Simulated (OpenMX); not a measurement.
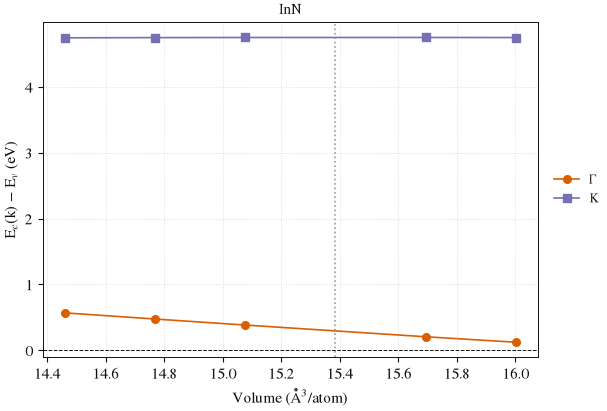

Lowest conduction level at each named k point, counted from the valence-band top at Γ. One run is left out (dotted line).

System: wurtzite InN, space group P6_3mc (No. 186), 4 atoms in the cell. The cell is scaled at fixed shape and fractional positions. At the middle volume, a = 3.533 Å, c = 5.693 Å (hexagonal axes). OpenMX 3.8.5; LDA, OpenMX 2013 LDA set, In7.0-s3p2d2, N6.0-s2p2d1, grid cutoff 500 Ry, no spin polarisation, no spin-orbit coupling, 9×9×5 k mesh, Fermi-Dirac smearing of 0.05 eV.

| volume | Γ (eV) | K (eV) |
| --- | --- | --- |
| 14.46 Å³/atom | 0.57 | 4.74 |
| 14.77 Å³/atom | 0.47 | 4.75 |
| 15.08 Å³/atom | 0.38 | 4.75 |
| 15.69 Å³/atom | 0.21 | 4.75 |
| 16.00 Å³/atom | 0.12 | 4.75 |

Fill in the row for 15.39 Å³/atom.

Fits through the other points against the logarithm of the volume give 0.29 eV at Γ (a straight line) and 4.75 eV at K (a straight line). The run itself gives 0.29 and 4.75 eV, within 0.01 eV of the estimates.

What are the deformation potentials dE/d ln V?

Straight lines against ln V have slopes of −4.4 eV at Γ and 0.0 eV at K.

Which of these conduction levels is lowest, and does that change?

The one at Γ, over the whole range, so among these points the gap stays direct.

The basis of atomic orbitals isn't converged, which shifts gaps and empty levels.

Wall times with 4 atoms in the input: LDA single point (5 runs), 2.4 to 2.7 min each; LDA band structure, 2.6 min. They ran on one thread of Arm Neoverse V1. Launch command: `openmx InN.dat -nt 1 > InN.std`. The times give a sense of scale, and aren't a controlled comparison. The hosts were shared with other jobs.
